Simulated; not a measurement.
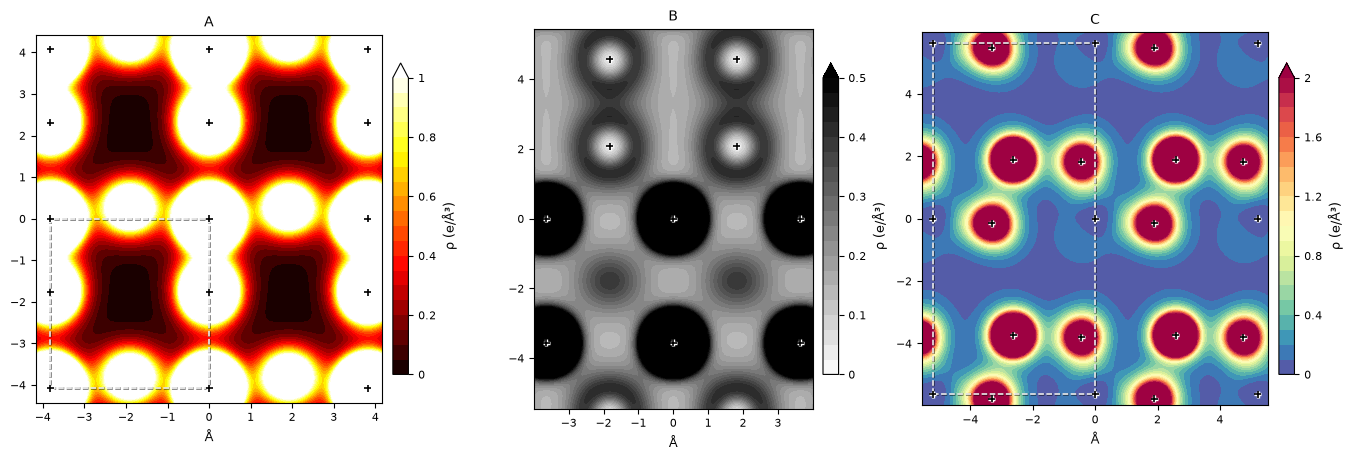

The valence charge density (pseudo) of 3 systems, each on a plane through atoms (crosses mark nuclei in the plane).

The calculation used DFT PBEsol, scalar-relativistic, plane waves, PAW.

System 1: Zr₃Si₂, the (11̄0) plane of the conventional cell. Space group Pbam; a structure from a database of computed crystals, not necessarily the ambient phase; changed on purpose from its base cell (strain +0.0400 x Voigt [1, 0, 0, 0, 0, 0], atoms carried along); computed pressure about −5 GPa in this cell.

System 2: Al₂InN₃, the (110) plane of the conventional cell. Space group Cmc2₁; a cell that goes back to a database of computed crystals (as listed there, or changed since), not necessarily the ambient phase.

```
Al In N
1.0
     9.75718    0.00000    0.00000
     0.00000    5.61094    0.00000
     0.00000    0.00000    5.20737
Al In N
8 4 12
Direct
  0.17148 0.16352 0.49166
  0.67148 0.66352 0.49166
  0.32852 0.66352 0.49166
  0.82852 0.16352 0.49166
  0.32852 0.33648 0.99166
  0.82852 0.83648 0.99166
  0.17148 0.83648 0.99166
  0.67148 0.33648 0.99166
  0.00000 0.67784 0.48716
  0.50000 0.17784 0.48716
  0.00000 0.32216 0.98716
  0.50000 0.82216 0.98716
  0.18439 0.14900 0.85624
  0.68439 0.64900 0.85624
  0.31561 0.64900 0.85624
  0.81561 0.14900 0.85624
  0.31561 0.35100 0.35624
  0.81561 0.85100 0.35624
  0.18439 0.85100 0.35624
  0.68439 0.35100 0.35624
  0.00000 0.70001 0.90504
  0.50000 0.20001 0.90504
  0.00000 0.29999 0.40504
  0.50000 0.79999 0.40504
```

System 3: Nb₂O₅, the (100) plane of the conventional cell. Space group C2/m; a structure from a database of computed crystals, not necessarily the ambient phase; changed on purpose from its base cell (strain along c alone, the other axes held, atoms relaxed: +3.0 %); computed pressure about −3 GPa in this cell.

```xyz
14
Lattice="12.8682 0.0000 0.0159 0.0000 3.8204 0.0000 -0.0535 0.0000 4.0767" Properties=species:S:1:pos:R:3 pbc="T T T"
Nb    4.4972    1.9102    3.7837
Nb   10.9313    0.0000    3.7916
Nb    1.8835    0.0000    0.3010
Nb    8.3176    1.9102    0.3090
O     4.5024    1.9102    2.0150
O    10.9365    0.0000    2.0229
O     1.8783    0.0000    2.0697
O     8.3124    1.9102    2.0777
O     0.0000    0.0000    0.0000
O     6.4341    1.9102    0.0080
O     2.3833    1.9102    0.0224
O     8.8174    0.0000    0.0303
O     3.9973    0.0000    4.0623
O    10.4314    1.9102    4.0703
```

> Which map belongs to which system?

Panel A is system 3, Nb₂O₅: the plane holds Nb and O. Nb–O (1.77 Å): ρ at the midpoint is about 1.6 e/Å³. Panel B is system 1, Zr₃Si₂: the plane holds Zr and Si. Si–Si (2.50 Å): ρ at the midpoint is about 0.39 e/Å³. Panel C is system 2, Al₂InN₃: the plane holds Al, In and N. Al–N (1.90 Å): the density is about 0.67 e/Å³ at the midpoint.

Wall-clock times: PBEsol single point (2 runs, 10 to 12 atoms), 14 to 44 s each; PBEsol relaxation (7 atoms), 73 s. They ran on 2 threads of Arm Neoverse V2. Launch command: `dft run input.yaml --threads 2 --pin off --max-ram 5120MiB --backend cpu --events-out ev --progress --plain --runs-dir out`. Each time covers all that its run computed. The hosts were shared with other jobs. The program was a development build.
